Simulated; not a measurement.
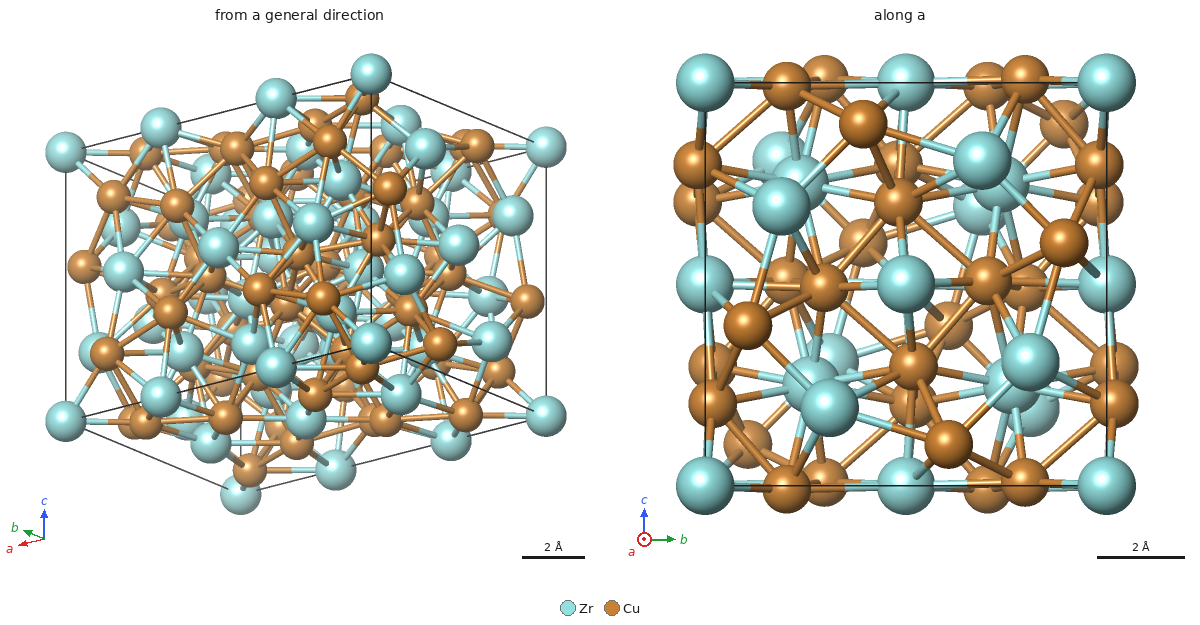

Drawn in the ball-and-stick manner and seen from a general direction and along the a axis. The conventional unit cell is outlined; an atom on or near a face, edge or corner is repeated at each equivalent position.

Cell dimensions are a = 12.682 Å, b = 9.277 Å, c = 9.310 Å, α = 90.00°, β = 90.00°, γ = 90.00°.

Connected in the drawing: Cu–Cu up to 2.93 Å, Cu–Zr up to 3.00 Å (cut-off distances).

The composition is Zr$_{7}$Cu$_{10}$.

**Give the crystal system and centring.**

Base-centred orthorhombic.

**What is the topology of the bonding, in broad terms?**

The bonds build a three-dimensional framework.

Provenance: a structure listed in the Materials Project. Earlier steps of the study may have refined or changed the cell and positions. It went into a calculation with the program.

The PBE single point behind this (34 atoms in its input) needed 43 s (wall time) on 8 threads of Arm Neoverse V1, with a peak memory of 7 GiB. The host was shared, and the program was a development build.
